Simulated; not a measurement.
System: interstitial (added Cu) in AlN.

Structure:
```xyz
2
Lattice="0.0000 2.2016 2.2016 2.2016 0.0000 2.2016 2.2016 2.2016 0.0000" Properties=species:S:1:pos:R:3 pbc="T T T"
Al    0.0000    0.0000    0.0000
N     3.3024    3.3024    3.3024
```

Calculation: charge states of a point defect in a periodic supercell, each relaxed, energies over the elements' standard states with the Fermi level at the host's valence band top, point-charge and potential alignment terms added, no band filling term, levels over that top; plane waves with PAW datasets; energies extrapolated to zero smearing. Level: PBE, allowed.

- host atoms in supercell: 32
- wave cutoff: 420 eV
- k mesh: 2×2×2
- occupations: Gaussian
- smearing width: 0.01 eV
- k shift: (0.5, 0.5, 0.5) (mesh steps)
- start displacement: 0.06 Å
- defect kind: interstitial
- added element: Cu
- defect place: (0.5, 0.5, 0.5) (fraction of the host cell vector)
- host gap: 3.312 eV
- static dielectric xx yy zz: (8.66, 8.66, 8.66)

Describe the result: the formation energy of each charge state against the Fermi level.

Of the charges run, +1 is the lowest at every Fermi level in the gap, so no transition level between them lies inside it. Of the charges run, the lowest is +1 at the valence band top, +1 at mid-gap and +1 at the conduction band bottom, 3.31 eV higher. With the Fermi level at mid-gap the formation energy is 4.3 eV against the elements' standard states.

```csv
charge,formation energy with the Fermi level at the valence band top (eV)
+1,2.68
0,6.42
```

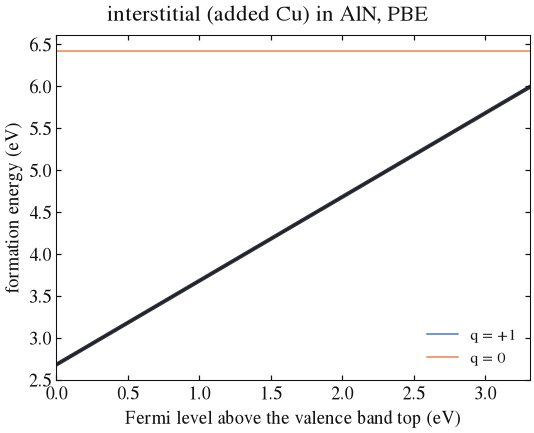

The thick line follows the lowest charge state; the axis spans the host's computed gap.

Keep in mind: charged cell in a neutralising background; coarse k mesh; fractional moment from partly filled bands; narrow smearing for a metal; random start near the defect, other minima possible; small supercell; starting moments lost.

Wall-clock times: PBE single point (32 atoms), 1.1 s on 4 threads of AMD EPYC 9R45 (Zen 5); PBE relaxation (2 runs, 33 atoms), 24 to 29 s each on 4 threads of Intel Xeon 6975P-C (Granite Rapids). Launch command: `dft run input.yaml --threads 4 --pin off --max-ram 10240MiB --backend cpu --events-out ev --progress --plain --runs-dir out`. Each time covers all that its run computed. The machines were shared, so the times are rough. The program was a development build.
